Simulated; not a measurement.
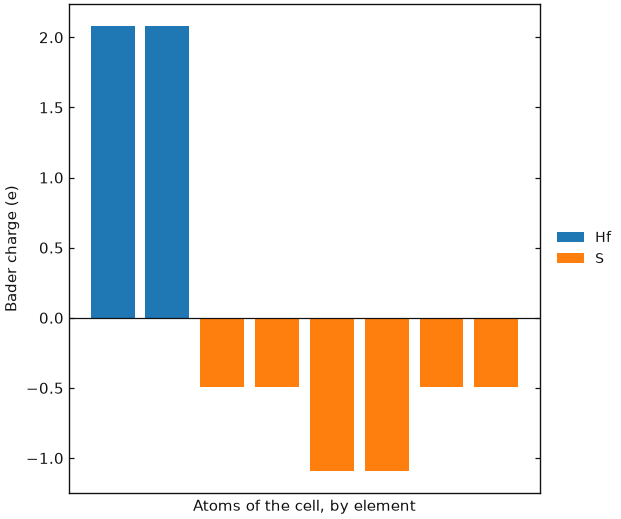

Bader charges of the atoms (positive: electrons lost).

System: HfS3 (slab), 8 atoms in the cell.

```xyz
8
Lattice="3.5813 0.0000 0.0000 0.0000 5.0696 0.0000 0.0000 0.0000 37.7979" Properties=species:S:1:pos:R:3 pbc="T T T"
S     0.8953    3.1957   15.9612
S     0.8953    1.0968   15.9613
Hf    2.6859    2.1463   17.5174
S     2.6859    4.6811   18.4184
S     0.8953    2.1463   19.3796
Hf    0.8953    4.6811   20.2805
S     2.6859    0.6610   21.8366
S     2.6859    3.6318   21.8367
```

Level of theory: DFT PBE+D3(BJ), scalar-relativistic, plane waves, PAW, no spin polarisation, 8×6×1 k mesh, Gaussian smearing of 0.02 eV.

**Which way does charge flow, and how much?**

The Bader charges are Hf +2.08 e and S from −1.09 to −0.49 e. Electrons move from Hf to S, 4.2 e a cell.

**Are all S atoms alike?**

The charges of the S atoms differ by up to 0.60 e, so they sit on unlike sites.

Spin-orbit coupling is left out, which matters for Hf.

Cost: the PBE+D3(BJ) single point behind this (8 atoms in its input) took 89 s (wall time) on 2 threads (processor not recorded). Command: `dft run input.yaml --threads 2 --pin off --max-ram 6144MiB --backend cpu --events-out ev --progress --plain --runs-dir out`. The program was a development build.
